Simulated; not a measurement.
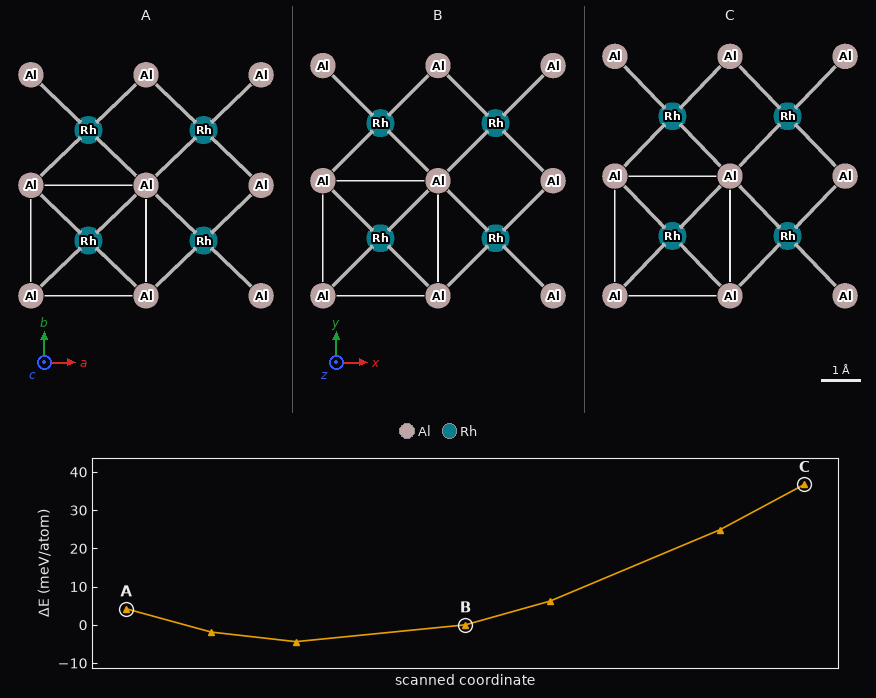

A scan of solid AlRh (Pm-3m) along one coordinate. x, y and z are the Cartesian axes of the input. A ball-and-stick model of the cell of the calculation, repeated 2 × 2 × 2 with one cell outlined, seen along the c axis.

Theory: DFT LDA, scalar-relativistic, plane waves, PAW. Settings: plane-wave cutoff 420 eV; k-point mesh 16 × 16 × 16; occupations gaussian; smearing width 0.15 eV; no spin polarisation. Energies (free energies at the smearing named) are counted from the cell as listed in its source, which wasn't relaxed.

### Which coordinate changes from frame to frame?

The cell is strained along y alone, with the atoms kept at their fractional coordinates. In the frames the strain is −0.04 (A), 0.00 (B), 0.04 (C). The lowest computed point lies at the strain −0.02 (−4.4 meV/atom). The end points stand at 4.2 meV/atom (−0.04) and 36.7 meV/atom (0.04). The unrelaxed reference is under a pressure of −6.1 GPa, which tilts the curve. The distortion takes the space group from Pm-3m to P4/mmm. At the strain −0.04 the cell of the drawing goes b 2.977 → 2.858 Å.

Cost: 7 of the runs behind this (LDA single point; inputs of 2 atoms) took 6.3 to 22 s of wall time each (median 18 s), on one thread (processor not recorded). Launch command: `dft run input.yaml --threads 1 --pin off --max-ram 1228MiB --backend cpu --events-out ev --progress --plain --runs-dir out`. The program was a development build.
